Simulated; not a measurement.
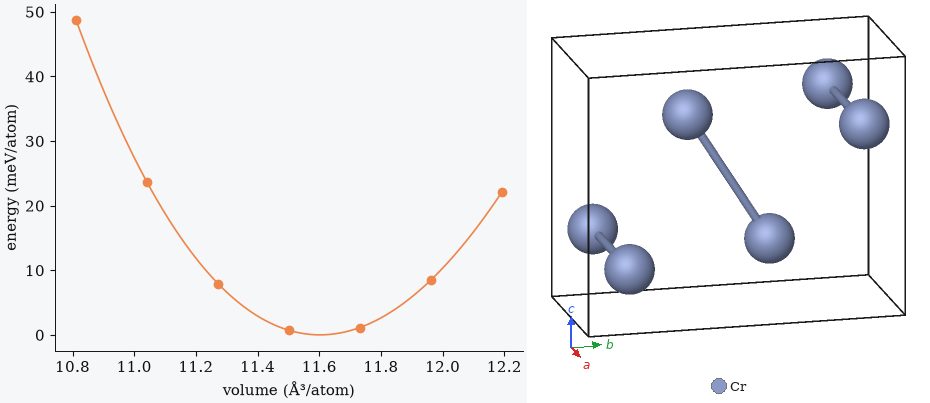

The plot gives the computed energy against volume for Cr, space group Cmcm (No. 63). The conventional cell is drawn beside the plot.

Cell as given: a = 2.721 Å, b = 2.721 Å, c = 4.064 Å, α = 90.00°, β = 90.00°, γ = 130.13°; 2 atoms.

Calculation: plane-wave DFT, collinear spins; energies at scaled volumes of the given cell, shape and fractions fixed, counted from the fit's minimum, third-order Birch-Murnaghan fit. Level: r2SCAN, collinear spin.

| setting | value |
| --- | --- |
| k mesh | 13×13×7 |
| occupations | Fermi–Dirac |
| smearing width | 0.05 eV |
| potentials | built-in PAW |
| wave cutoff | 500 eV |
| density cutoff | 2000 eV |

This calculation gives: equilibrium volume 11.60 Å³/atom and bulk modulus 257 GPa.

Now the level changes from r2SCAN to PBEsol. The second calculation uses wave cutoff 420.0 eV. How do these quantities change?

The equilibrium volume falls from 11.60 to 11.42 Å³/atom (−1.6 %) and the bulk modulus hardly changes (257 and 260 GPa).

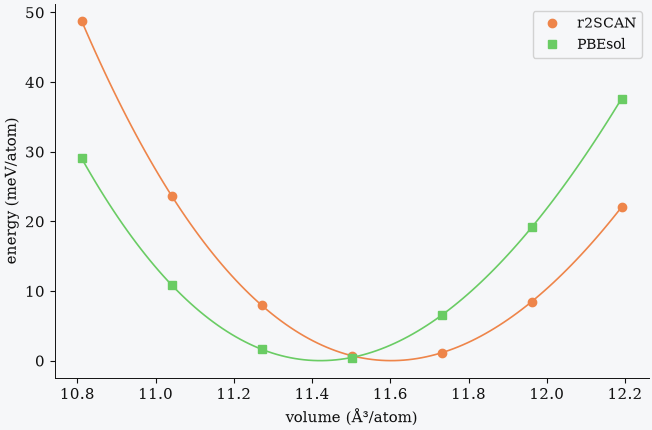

The two results together.

For r2SCAN, limits of the calculation: state may lie high; shape and atomic fractions are frozen while scaling, which makes layered, chain and framework solids too stiff.

For PBEsol, limits of the calculation: shape and atomic fractions are frozen while scaling, which makes layered, chain and framework solids too stiff.

V0 and the bulk modulus come from third-order Birch–Murnaghan fits.

Wall time of the runs with 2 atoms in the input: PBEsol single point (7 runs), 15 to 20 s each; r2SCAN single point (7 runs), 49 to 63 s each; PBEsol equation of state, 2.1 min; r2SCAN equation of state, 6.5 min. They ran on 2 threads of Intel Xeon at 2.5 GHz (Skylake/Cascade Lake). The times give a sense of scale, and aren't a controlled comparison. The hosts were shared, so the times are rough. The program was a development build.
